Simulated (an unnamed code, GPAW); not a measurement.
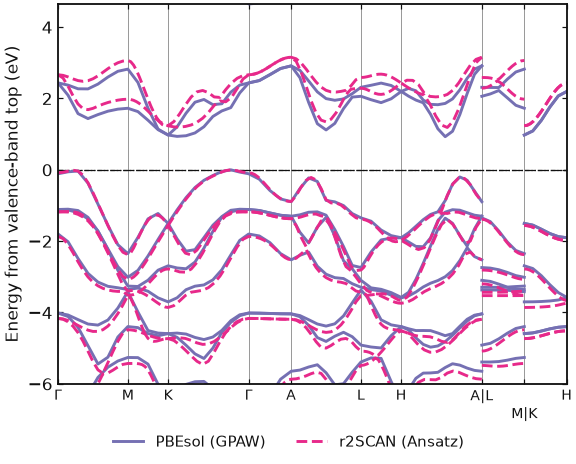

Band structures of CdI2-type PtS₂, space group P-3m1 (No. 164), 3 atoms in the cell (a = 3.543 Å, c = 5.039 Å (hexagonal axes)), by two methods on the same cell. Each is counted from its own valence-band top.

Q: What changes from one method to the other?

A: PBEsol (GPAW) gives a gap of 0.93 eV along the path and r2SCAN (unnamed code) gives a gap of 1.19 eV along the path.

Settings. PBEsol (GPAW): PAW data sets generated in the run's folder for this functional, no spin polarisation, no spin-orbit coupling, 9×9×5 k mesh, 600 eV cutoff, Fermi-Dirac smearing of 0.05 eV (GPAW 26.7.0). r2SCAN (unnamed code): unnamed-code PAW, no spin polarisation, no spin-orbit coupling, 9×9×5 k mesh, 500 eV cutoff, Fermi-Dirac smearing of 0.05 eV (unnamed code).

Bands are joined in order of energy. The two runs differ in program as well. The cell is at 9 GPa in r2SCAN (unnamed code) and 6 GPa in PBEsol (GPAW). Spin-orbit coupling is left out, which matters for Pt. LDA, GGA and most meta-GGA functionals understate gaps. r2SCAN (unnamed code): forces of over 1 eV/Å show positions far from the minimum, so gaps and moduli don't describe the material at rest. r2SCAN (unnamed code): the PAW data sets were made with another functional.

Wall-clock times with 3 atoms in the input: r2SCAN band structure in the unnamed code, 2.8 s on 2 threads of AMD EPYC 9R45 (Zen 5). The hosts were shared with other jobs. The unnamed code was a development build.
